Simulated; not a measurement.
## Geometry relaxation of Zn$_{8}$Te$_{8}$HCl (part 1 of 4)

Zn$_{8}$Te$_{8}$HCl (slab, 18 atoms in the cell), computed with DFT PBE+D3(BJ), scalar-relativistic, plane waves, PAW, no spin polarisation.

The structure derives from an entry of the Crystallography Open Database. The input holds or restrains some coordinates. Forces given for the steps count only the free coordinates. It belongs to a series of runs on one base structure; here: 1 HCl a cell, tilted, over a top Te site.

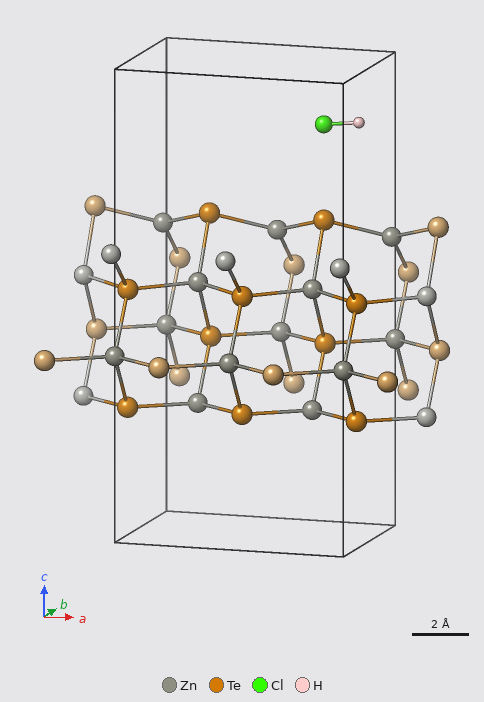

Fig. 1: The input geometry (ball-and-stick view of the cell of the calculation, with the vacuum cut short, seen slightly off an axis; neighbours outside the cell are drawn fainter). An atom can appear more than once, as a periodic image.

The input
```yaml
crystal:
  lattice:
    - [8.6035771648, 0.0, 0.0]
    - [0.0, 6.0836477557, 0.0]
    - [0.0, 0.0, 24.5614828736]
  atoms:
    - { symbol: Zn, position: [0.25, 0.5, 0.3257132333] }
    - { symbol: Zn, position: [0.75, 0.5, 0.3257132333] }
    - { symbol: Te, position: [0.5, 0.25, 0.3257132333] }
    - { symbol: Te, position: [0.0, 0.25, 0.3257132333] }
    - { symbol: Zn, position: [0.5, 0.0, 0.413285075] }
    - { symbol: Zn, position: [0.0, 0.0, 0.413285075] }
    - { symbol: Te, position: [0.75, 0.75, 0.413285075] }
    - { symbol: Te, position: [0.25, 0.75, 0.413285075] }
    - { symbol: Zn, position: [0.75, 0.5060315049, 0.505198725] }
    - { symbol: Zn, position: [0.25, 0.5060315049, 0.505198725] }
    - { symbol: Te, position: [0.0, 0.2548119947, 0.5008012495] }
    - { symbol: Te, position: [0.5, 0.2548119947, 0.5008012495] }
    - { symbol: Zn, position: [0.0, -0.0689411318, 0.5683840839] }
    - { symbol: Zn, position: [0.5, -0.0689411318, 0.5683840839] }
    - { symbol: Te, position: [0.25, 0.7253946285, 0.5975693841] }
    - { symbol: Te, position: [0.75, 0.7253946285, 0.5975693841] }
    - { symbol: Cl, position: [0.75, 0.7253946285, 0.7400689236] }
    - { symbol: H, position: [0.8973854968, 0.7517946719, 0.7444986236] }
basis:
  ecutwfc: 420
kpoints:
  mp_grid: { grid: [2, 3, 1] }
hamiltonian:
  xc: pbe
  dispersion: d3bj
scf:
  occupations: { method: gaussian, width: 0.05 }
output:
  forces: true
  eigenvalues: true
  write_density: true
  write_potential: true
  elf: true
  volumetric_format: npy
relax:
  adjacent_minimum: "off"
  f_tol: 0.04
  max_steps: 100
  constraints: [{ sites: [0, 1, 2, 3, 4, 5, 6, 7] }]
efield:
  axis: 3
  dipole_correction: true
  ramp_width: 0.04
```

Hardware: 4 threads of Intel Xeon @ 2.90GHz (Ice Lake), 16 GiB of memory available, shared host.

Launch command:
```bash
dft run input.yaml --threads 4 --pin off --max-ram 12288MiB --backend cpu --events-out ev --progress --plain --runs-dir out
```

Output
```
Engine: dft, x86_64-unknown-linux-gnu
Pseudopotentials: kind: paw
Pseudopotential: Zn, paw, valence charge 12, recommended cutoff 420 eV (normal), Zn.paw
Pseudopotential: Te, paw, valence charge 16, recommended cutoff 420 eV (normal), Te.paw
Pseudopotential: Cl, paw, valence charge 7, recommended cutoff 420 eV (normal), Cl.paw
Pseudopotential: H, paw, valence charge 1, recommended cutoff 420 eV (normal), H.paw
Functional definition: PBE
  parameter kappa = 0.804
  parameter beta = 0.06672455060314922
  exchange = pbe_x(kappa = kappa, mu = beta*pi^2/3)
  correlation = pbe_c(beta = beta)
Crystal: 18 atoms, lattice volume = 1285.576 Å³
Basis set: ecut = 420 eV, 25159 PW (Γ), exchange–correlation on 120×90×360 points (8 copies of the dense FFT grid, shifted against one another)
Bands: 140, of which v1, the nominal top of the filled ones, is band 116 counted from 1 (115 counted from 0)
Symmetry: 1 space group operations
Space group: P1 (ITA 1), of the structure as read, at distance tolerance 1.1e-4 Å
k-points: 4 of 6 (time reversal used)
Non-local potential: Zn, projectors of the file, l = 0: 2, l = 1: 2, l = 2: 3, l = 3: 1
Non-local potential: Te, projectors of the file, l = 0: 2, l = 1: 2, l = 2: 2, l = 3: 2
Non-local potential: Cl, projectors of the file, l = 0: 2, l = 1: 2, l = 2: 2
Non-local potential: H, projectors of the file, l = 0: 2, l = 1: 1
PAW form: soft (Blöchl's): semilocal exchange-correlation on the pseudo side does not see the compensation charge
PAW one-centre angular grid: Zn, 590 points (default); XC on 64 Gauss nodes
PAW one-centre angular grid: Te, 590 points (default); XC on 64 Gauss nodes
PAW one-centre angular grid: Cl, 110 points (default); XC on 64 Gauss nodes
PAW one-centre angular grid: H, 110 points (default); XC on 64 Gauss nodes
Initial density: superposition of atomic densities (neutral atoms: chi_scale 0, normalization atom), corrected by the library's trained network
Initial wavefunctions: pseudopotential atomic-orbital guess
Functional: x = pbe(κ = 0.804, μ = 0.2195149727645171), c = pbe(β = 0.06672455060314922)
SCF iter   1: F=—  HF=-83496.979968 eV  |F-HF|=—  |Δ(HF+E_count)|=         —  Δρ=8.74e-4  dr2=4.68e-2  ethr=1.77e-3  p=-0.129 e·Å  D=-1.82e-2 V/Å  ΔV_dip=0.45 eV  dr2_dipole=5.37e-3  V_vac-E_F(+/−)=4.64/4.19 eV  ⟨swp⟩=9.2  Hψ=2632  notcnv=0  defer=39
efield: sawtooth ramp at fractional position 0.0151 (placed from the atoms, in the widest stretch of the axis that holds none; the zero of the levels goes with the place), width 0.0400; the density the first Hamiltonian is built on has a dipole p = -0.129 e·Å; the dipole correction subtracts the counter field D = -1.82e-2 V/Å, which shifts the + side's vacuum level by +0.45 eV against the − side's; the planar-averaged density in the ramp window peaks in size at 1.6e-5 e/Å³
preconditioner: auto → Resta (q_TF=auto, 2.051 Å⁻¹)  ε∞=2.7  [insulator: Δε(μ)=1.271 eV  Ē_g=9.795 eV  σ=0.050 eV  W_gap=1.00  n_scr=174 (ndim 8)  ℏωp=12.8 eV  f_vac=0.591  D(μ)=0.00/eV (n_scr^D=0)  ε∞_Penn≈2.7  vacuum switching on, ρ_ref=7.0e-3 e/Å³]
SCF iter   2: F=—  HF=-83496.971125 eV  |F-HF|=—  |Δ(HF+E_count)|=   8.84e-3  Δρ=4.88e-4  dr2=1.37e-2  ethr=2.02e-5  p=-0.037 e·Å  D=-5.14e-3 V/Å  ΔV_dip=0.13 eV  dr2_dipole=1.48e-4  V_vac-E_F(+/−)=4.43/4.31 eV  ⟨swp⟩=2.2  Hψ=1031  notcnv=0  defer=69
SCF iter   3: F=—  HF=-83496.969289 eV  |F-HF|=—  |Δ(HF+E_count)|=   1.84e-3  Δρ=2.44e-4  dr2=2.21e-3  ethr=5.90e-6  p=-0.027 e·Å  D=-3.73e-3 V/Å  ΔV_dip=0.09 eV  dr2_dipole=7.72e-4  V_vac-E_F(+/−)=4.36/4.27 eV  ⟨swp⟩=2.0  Hψ=662  notcnv=0  defer=69
SCF iter   4: F=—  HF=-83496.969694 eV  |F-HF|=—  |Δ(HF+E_count)|=   4.05e-4  Δρ=1.29e-4  dr2=9.42e-4  ethr=9.52e-7  p=0.013 e·Å  D=1.87e-3 V/Å  ΔV_dip=-0.05 eV  dr2_dipole=2.16e-4  V_vac-E_F(+/−)=4.25/4.30 eV  ⟨swp⟩=2.0  Hψ=830  notcnv=0  defer=73
SCF iter   5: F=—  HF=-83496.969674 eV  |F-HF|=—  |Δ(HF+E_count)|=   1.99e-5  Δρ=6.16e-5  dr2=8.48e-5  ethr=4.06e-7  p=0.009 e·Å  D=1.24e-3 V/Å  ΔV_dip=-0.03 eV  dr2_dipole=1.17e-5  V_vac-E_F(+/−)=4.26/4.29 eV  ⟨swp⟩=2.2  Hψ=774  notcnv=0  defer=73
SCF iter   6: F=-83496.969745 eV  HF=-83496.969744 eV  |F-HF|=1.07e-6  |Δ(HF+E_count)|=   6.97e-5  Δρ=2.29e-5  dr2=1.09e-5  ethr=1.72e-8  p=0.012 e·Å  D=1.64e-3 V/Å  ΔV_dip=-0.04 eV  dr2_dipole=2.28e-7  V_vac-E_F(+/−)=4.25/4.29 eV  ⟨swp⟩=26.0  Hψ=6438  notcnv=0
SCF 1 converged in 6 iterations: F = -83496.969745 eV  dr2 = 1.09e-5
  greatest PAW one-centre occupation: 0.998 electrons in one spin orbital (limit 2), on the Te atom at site 15 (counted from 0), in its partial waves of l = 2
relax step   1: F+E_penalty+E_count = -83496.96974486 eV  Δ(F+E_penalty+E_count) = +0.000e0 eV  max|allowed force component| = 2.643e-1 eV/Å  Δτ_max = 0.0000 Å  (6 SCF iters, dr2 threshold 4.00e-5 eV, accepted)
Initial density: handed on by an earlier stage of this run
Initial wavefunctions: those handed on with the density
iter 1 solved again at ethr=2.34e-5 eV; its pass at ethr=3.10e-3 eV (dr2=5.42e-2 eV) is discarded
SCF iter   1: F=—  HF=-83497.022608 eV  |F-HF|=—  |Δ(HF+E_count)|=         —  Δρ=3.13e-3  dr2=5.43e-2  ethr=2.34e-5  p=0.012 e·Å  D=1.64e-3 V/Å  ΔV_dip=-0.04 eV  dr2_dipole=5.80e-4  V_vac-E_F(+/−)=4.25/4.29 eV  ⟨swp⟩=2.0  Hψ=1958  notcnv=0  defer=75
efield: sawtooth ramp at fractional position 0.0151 (handed on by an earlier solve), width 0.0400; the density the first Hamiltonian is built on has a dipole p = 0.012 e·Å; the dipole correction subtracts the counter field D = 1.64e-3 V/Å, which shifts the + side's vacuum level by -0.04 eV against the − side's; the planar-averaged density in the ramp window peaks in size at 4.1e-6 e/Å³
preconditioner: auto → Resta (q_TF=auto, 2.051 Å⁻¹)  ε∞=2.7  [insulator: Δε(μ)=1.290 eV  Ē_g=9.776 eV  σ=0.050 eV  W_gap=1.00  n_scr=174 (ndim 8)  ℏωp=12.8 eV  f_vac=0.591  D(μ)=0.00/eV (n_scr^D=0)  ε∞_Penn≈2.7  vacuum switching on, ρ_ref=6.9e-3 e/Å³]
SCF iter   2: F=—  HF=-83497.011728 eV  |F-HF|=—  |Δ(HF+E_count)|=   1.09e-2  Δρ=1.56e-3  dr2=1.45e-2  ethr=2.34e-5  p=-0.021 e·Å  D=-2.92e-3 V/Å  ΔV_dip=0.07 eV  dr2_dipole=1.68e-5  V_vac-E_F(+/−)=4.35/4.28 eV  ⟨swp⟩=2.0  Hψ=721  notcnv=0  defer=75
SCF iter   3: F=—  HF=-83497.009667 eV  |F-HF|=—  |Δ(HF+E_count)|=   2.06e-3  Δρ=2.04e-4  dr2=4.21e-3  ethr=6.25e-6  p=-0.016 e·Å  D=-2.29e-3 V/Å  ΔV_dip=0.06 eV  dr2_dipole=1.92e-3  V_vac-E_F(+/−)=4.37/4.31 eV  ⟨swp⟩=2.0  Hψ=789  notcnv=0  defer=75
SCF iter   4: F=—  HF=-83497.008725 eV  |F-HF|=—  |Δ(HF+E_count)|=   9.42e-4  Δρ=1.04e-4  dr2=1.03e-4  ethr=1.81e-6  p=-0.038 e·Å  D=-5.41e-3 V/Å  ΔV_dip=0.13 eV  dr2_dipole=7.71e-6  V_vac-E_F(+/−)=4.42/4.28 eV  ⟨swp⟩=2.0  Hψ=608  notcnv=0  defer=75
SCF iter   5: F=—  HF=-83497.008784 eV  |F-HF|=—  |Δ(HF+E_count)|=   5.85e-5  Δρ=3.36e-5  dr2=1.85e-5  ethr=4.44e-8  p=-0.037 e·Å  D=-5.23e-3 V/Å  ΔV_dip=0.13 eV  dr2_dipole=1.79e-7  V_vac-E_F(+/−)=4.42/4.29 eV  ⟨swp⟩=2.0  Hψ=866  notcnv=0  defer=75
SCF iter   6: F=-83497.008780 eV  HF=-83497.008783 eV  |F-HF|=3.22e-6  |Δ(HF+E_count)|=   8.03e-7  Δρ=1.46e-5  dr2=2.36e-6  ethr=1.88e-9  p=-0.037 e·Å  D=-5.25e-3 V/Å  ΔV_dip=0.13 eV  dr2_dipole=1.05e-7  V_vac-E_F(+/−)=4.42/4.29 eV  ⟨swp⟩=21.0  Hψ=5650  notcnv=0
SCF 2 converged in 6 iterations: F = -83497.008780 eV  dr2 = 2.36e-6
relax step   2: F+E_penalty+E_count = -83497.00877956 eV  Δ(F+E_penalty+E_count) = -3.903e-2 eV  max|allowed force component| = 3.759e-1 eV/Å  Δτ_max = 0.1950 Å  (6 SCF iters, dr2 threshold 4.36e-6 eV, accepted)
[... from here on the SCF iterations and repeated set-up lines of each step are left out, up to the last step ...]
SCF 3 converged in 8 iterations: F = -83497.026611 eV  dr2 = 3.70e-8
relax step   3: F+E_penalty+E_count = -83497.02661142 eV  Δ(F+E_penalty+E_count) = -1.783e-2 eV  max|allowed force component| = 1.707e-1 eV/Å  Δτ_max = 0.1805 Å  (8 SCF iters, dr2 threshold 8.83e-6 eV, accepted)
SCF 4 converged in 7 iterations: F = -83497.031936 eV  dr2 = 7.42e-8
relax step   4: F+E_penalty+E_count = -83497.03193582 eV  Δ(F+E_penalty+E_count) = -5.324e-3 eV  max|allowed force component| = 5.993e-2 eV/Å  Δτ_max = 0.1293 Å  (7 SCF iters, dr2 threshold 6.00e-6 eV, accepted)
SCF 5 converged in 7 iterations: F = -83497.033205 eV  dr2 = 3.36e-8
relax step   5: F+E_penalty+E_count = -83497.03320540 eV  Δ(F+E_penalty+E_count) = -1.270e-3 eV  max|allowed force component| = 6.716e-2 eV/Å  Δτ_max = 0.0399 Å  (7 SCF iters, accepted)
SCF 6 converged in 9 iterations: F = -83497.033944 eV  dr2 = 1.66e-9
relax step   6: F+E_penalty+E_count = -83497.03394414 eV  Δ(F+E_penalty+E_count) = -7.387e-4 eV  max|allowed force component| = 3.810e-1 eV/Å  Δτ_max = 0.1255 Å  (9 SCF iters, accepted)
SCF 7 converged in 4 iterations: F = -83497.036800 eV  dr2 = 8.83e-5
relax step   7: F+E_penalty+E_count = -83497.03680042 eV  Δ(F+E_penalty+E_count) = -2.856e-3 eV  max|allowed force component| = 3.994e-1 eV/Å  Δτ_max = 0.1057 Å  (4 SCF iters, dr2 threshold 1.00e-4 eV, accepted)
SCF 8 converged in 5 iterations: F = -83497.044196 eV  dr2 = 1.09e-5
relax step   8: F+E_penalty+E_count = -83497.04419614 eV  Δ(F+E_penalty+E_count) = -7.396e-3 eV  max|allowed force component| = 1.957e-1 eV/Å  Δτ_max = 0.1152 Å  (5 SCF iters, dr2 threshold 1.00e-4 eV, accepted)
SCF 9 converged in 5 iterations: F = -83497.049771 eV  dr2 = 7.95e-6
relax step   9: F+E_penalty+E_count = -83497.04977093 eV  Δ(F+E_penalty+E_count) = -5.575e-3 eV  max|allowed force component| = 5.171e-2 eV/Å  Δτ_max = 0.1031 Å  (5 SCF iters, dr2 threshold 9.19e-6 eV, accepted)
SCF 10 converged in 7 iterations: F = -83497.052930 eV  dr2 = 2.85e-8
relax step  10: F+E_penalty+E_count = -83497.05293047 eV  Δ(F+E_penalty+E_count) = -3.160e-3 eV  max|allowed force component| = 1.462e-1 eV/Å  Δτ_max = 0.0714 Å  (7 SCF iters, accepted)
SCF 11 converged in 8 iterations: F = -83497.055896 eV  dr2 = 2.40e-8
relax step  11: F+E_penalty+E_count = -83497.05589557 eV  Δ(F+E_penalty+E_count) = -2.965e-3 eV  max|allowed force component| = 5.385e-1 eV/Å  Δτ_max = 0.1961 Å  (8 SCF iters, accepted)
SCF 12 converged in 5 iterations: F = -83497.065377 eV  dr2 = 3.11e-5
relax step  12: F+E_penalty+E_count = -83497.06537705 eV  Δ(F+E_penalty+E_count) = -9.481e-3 eV  max|allowed force component| = 6.803e-1 eV/Å  Δτ_max = 0.1911 Å  (5 SCF iters, dr2 threshold 1.00e-4 eV, accepted)
SCF 13 converged in 5 iterations: F = -83497.085633 eV  dr2 = 2.69e-5
relax step  13: F+E_penalty+E_count = -83497.08563338 eV  Δ(F+E_penalty+E_count) = -2.026e-2 eV  max|allowed force component| = 5.353e-1 eV/Å  Δτ_max = 0.1948 Å  (5 SCF iters, dr2 threshold 1.00e-4 eV, accepted)
SCF 14 converged in 5 iterations: F = -83497.099007 eV  dr2 = 4.15e-5
relax step  14: F+E_penalty+E_count = -83497.09900665 eV  Δ(F+E_penalty+E_count) = -1.337e-2 eV  max|allowed force component| = 4.683e-1 eV/Å  Δτ_max = 0.1950 Å  (5 SCF iters, dr2 threshold 1.00e-4 eV, accepted)
SCF 15 converged in 5 iterations: F = -83497.107109 eV  dr2 = 4.69e-5
relax step  15: F+E_penalty+E_count = -83497.10710925 eV  Δ(F+E_penalty+E_count) = -8.103e-3 eV  max|allowed force component| = 2.333e-1 eV/Å  Δτ_max = 0.1920 Å  (5 SCF iters, dr2 threshold 1.00e-4 eV, accepted)
SCF 16 converged in 6 iterations: F = -83497.101806 eV  dr2 = 1.75e-6
relax step  16: F+E_penalty+E_count = -83497.10180580 eV  Δ(F+E_penalty+E_count) = +5.303e-3 eV  max|allowed force component| = 1.076e-1 eV/Å  Δτ_max = 0.0958 Å  (6 SCF iters, dr2 threshold 1.35e-5 eV, rejected (line search))
SCF 17 converged in 8 iterations: F = -83497.110880 eV  dr2 = 2.28e-8
relax step  17: F+E_penalty+E_count = -83497.11088025 eV  Δ(F+E_penalty+E_count) = -3.771e-3 eV  max|allowed force component| = 2.445e-2 eV/Å  Δτ_max = 0.0466 Å  (8 SCF iters, accepted)
SCF 18 converged in 7 iterations: F = -83497.112406 eV  dr2 = 3.93e-8
relax step  18: F+E_penalty+E_count = -83497.11240554 eV  Δ(F+E_penalty+E_count) = -1.525e-3 eV  max|allowed force component| = 1.465e-2 eV/Å  Δτ_max = 0.0975 Å  (7 SCF iters, accepted)
SCF 19 converged in 7 iterations: F = -83497.114132 eV  dr2 = 5.24e-8
relax step  19: F+E_penalty+E_count = -83497.11413181 eV  Δ(F+E_penalty+E_count) = -1.726e-3 eV  max|allowed force component| = 1.044e-1 eV/Å  Δτ_max = 0.1464 Å  (7 SCF iters, accepted)
SCF 20 converged in 6 iterations: F = -83497.117566 eV  dr2 = 7.59e-7
relax step  20: F+E_penalty+E_count = -83497.11756600 eV  Δ(F+E_penalty+E_count) = -3.434e-3 eV  max|allowed force component| = 1.357e-1 eV/Å  Δτ_max = 0.1956 Å  (6 SCF iters, dr2 threshold 3.92e-6 eV, accepted)
SCF 21 converged in 5 iterations: F = -83497.122628 eV  dr2 = 6.81e-6
relax step  21: F+E_penalty+E_count = -83497.12262776 eV  Δ(F+E_penalty+E_count) = -5.062e-3 eV  max|allowed force component| = 5.504e-2 eV/Å  Δτ_max = 0.1949 Å  (5 SCF iters, dr2 threshold 1.84e-5 eV, accepted)
SCF 22 converged in 7 iterations: F = -83497.127388 eV  dr2 = 9.54e-8
relax step  22: F+E_penalty+E_count = -83497.12738751 eV  Δ(F+E_penalty+E_count) = -4.760e-3 eV  max|allowed force component| = 1.148e-1 eV/Å  Δτ_max = 0.1950 Å  (7 SCF iters, accepted)
SCF 23 converged in 6 iterations: F = -83497.132209 eV  dr2 = 1.35e-6
relax step  23: F+E_penalty+E_count = -83497.13220941 eV  Δ(F+E_penalty+E_count) = -4.822e-3 eV  max|allowed force component| = 1.027e-1 eV/Å  Δτ_max = 0.1969 Å  (6 SCF iters, dr2 threshold 2.17e-6 eV, accepted)
SCF 24 converged in 6 iterations: F = -83497.136269 eV  dr2 = 2.06e-6
relax step  24: F+E_penalty+E_count = -83497.13626875 eV  Δ(F+E_penalty+E_count) = -4.059e-3 eV  max|allowed force component| = 1.468e-1 eV/Å  Δτ_max = 0.1951 Å  (6 SCF iters, dr2 threshold 8.42e-6 eV, accepted)
SCF 25 converged in 5 iterations: F = -83497.138655 eV  dr2 = 7.77e-6
relax step  25: F+E_penalty+E_count = -83497.13865462 eV  Δ(F+E_penalty+E_count) = -2.386e-3 eV  max|allowed force component| = 1.102e-1 eV/Å  Δτ_max = 0.1934 Å  (5 SCF iters, dr2 threshold 1.72e-5 eV, accepted)
SCF 26 converged in 5 iterations: F = -83497.138332 eV  dr2 = 6.20e-6
relax step  26: F+E_penalty+E_count = -83497.13833220 eV  Δ(F+E_penalty+E_count) = +3.224e-4 eV  max|allowed force component| = 1.678e-1 eV/Å  Δτ_max = 0.1173 Å  (5 SCF iters, dr2 threshold 6.84e-6 eV, rejected (line search))
SCF 27 converged in 8 iterations: F = -83497.139752 eV  dr2 = 8.31e-9
relax step  27: F+E_penalty+E_count = -83497.13975249 eV  Δ(F+E_penalty+E_count) = -1.098e-3 eV  max|allowed force component| = 6.980e-3 eV/Å  Δτ_max = 0.0504 Å  (8 SCF iters, accepted)
SCF iter   1: F=—  HF=-83497.141932 eV  |F-HF|=—  |Δ(HF+E_count)|=         —  Δρ=1.57e-3  dr2=1.19e-2  ethr=4.68e-5  p=-0.265 e·Å  D=-3.74e-2 V/Å  ΔV_dip=0.92 eV  dr2_dipole=7.67e-7  V_vac-E_F(+/−)=5.20/4.29 eV  ⟨swp⟩=4.0  Hψ=1332  notcnv=0  defer=73
efield: sawtooth ramp at fractional position 0.0151 (handed on by an earlier solve), width 0.0400; the density the first Hamiltonian is built on has a dipole p = -0.265 e·Å; the dipole correction subtracts the counter field D = -3.74e-2 V/Å, which shifts the + side's vacuum level by +0.92 eV against the − side's; the planar-averaged density in the ramp window peaks in size at 4.8e-6 e/Å³
preconditioner: auto → Resta (q_TF=auto, 2.051 Å⁻¹)  ε∞=2.7  [insulator: Δε(μ)=1.290 eV  Ē_g=9.834 eV  σ=0.050 eV  W_gap=1.00  n_scr=174 (ndim 8)  ℏωp=12.8 eV  f_vac=0.591  D(μ)=0.00/eV (n_scr^D=0)  ε∞_Penn≈2.7  vacuum switching on, ρ_ref=7.0e-3 e/Å³]
SCF iter   2: F=—  HF=-83497.140513 eV  |F-HF|=—  |Δ(HF+E_count)|=   1.42e-3  Δρ=7.92e-4  dr2=2.98e-3  ethr=5.12e-6  p=-0.265 e·Å  D=-3.73e-2 V/Å  ΔV_dip=0.92 eV  dr2_dipole=1.78e-9  V_vac-E_F(+/−)=5.20/4.29 eV  ⟨swp⟩=2.0  Hψ=895  notcnv=0  defer=73
SCF iter   3: F=—  HF=-83497.140341 eV  |F-HF|=—  |Δ(HF+E_count)|=   1.72e-4  Δρ=6.55e-5  dr2=6.56e-5  ethr=1.29e-6  p=-0.263 e·Å  D=-3.71e-2 V/Å  ΔV_dip=0.91 eV  dr2_dipole=2.22e-6  V_vac-E_F(+/−)=5.20/4.29 eV  ⟨swp⟩=2.0  Hψ=746  notcnv=0  defer=73
SCF iter   4: F=—  HF=-83497.140180 eV  |F-HF|=—  |Δ(HF+E_count)|=   1.61e-4  Δρ=2.39e-5  dr2=1.22e-5  ethr=2.83e-8  p=-0.263 e·Å  D=-3.70e-2 V/Å  ΔV_dip=0.91 eV  dr2_dipole=3.51e-6  V_vac-E_F(+/−)=5.20/4.29 eV  ⟨swp⟩=3.0  Hψ=830  notcnv=0  defer=73
SCF iter   5: F=—  HF=-83497.140183 eV  |F-HF|=—  |Δ(HF+E_count)|=   2.21e-6  Δρ=1.18e-5  dr2=7.91e-6  ethr=5.24e-9  p=-0.264 e·Å  D=-3.72e-2 V/Å  ΔV_dip=0.91 eV  dr2_dipole=3.53e-6  V_vac-E_F(+/−)=5.20/4.29 eV  ⟨swp⟩=2.0  Hψ=791  notcnv=0  defer=73
SCF iter   6: F=—  HF=-83497.140182 eV  |F-HF|=—  |Δ(HF+E_count)|=   9.09e-7  Δρ=5.44e-6  dr2=1.16e-6  ethr=3.41e-9  p=-0.264 e·Å  D=-3.71e-2 V/Å  ΔV_dip=0.91 eV  dr2_dipole=4.13e-7  V_vac-E_F(+/−)=5.20/4.29 eV  ⟨swp⟩=2.0  Hψ=595  notcnv=0  defer=73
SCF iter   7: F=-83497.140181 eV  HF=-83497.140182 eV  |F-HF|=1.01e-7  |Δ(HF+E_count)|=   1.25e-7  Δρ=1.41e-6  dr2=9.87e-8  ethr=4.31e-11  p=-0.264 e·Å  D=-3.71e-2 V/Å  ΔV_dip=0.91 eV  dr2_dipole=3.55e-8  V_vac-E_F(+/−)=5.20/4.29 eV  ⟨swp⟩=16.2  Hψ=4579  notcnv=0
SCF 28 converged in 7 iterations: F = -83497.140181 eV  dr2 = 9.87e-8
relax step  28: F+E_penalty+E_count = -83497.14018149 eV  Δ(F+E_penalty+E_count) = -4.290e-4 eV  max|allowed force component| = 1.724e-2 eV/Å  Δτ_max = 0.0978 Å  (7 SCF iters, accepted)
```

Time and hardware: the PBE+D3(BJ) relaxation behind this (18 atoms in its input) took 8.6 min of wall time on 4 threads of Intel Xeon Platinum 8375C (Ice Lake). The machine was shared, and the program was a development build.
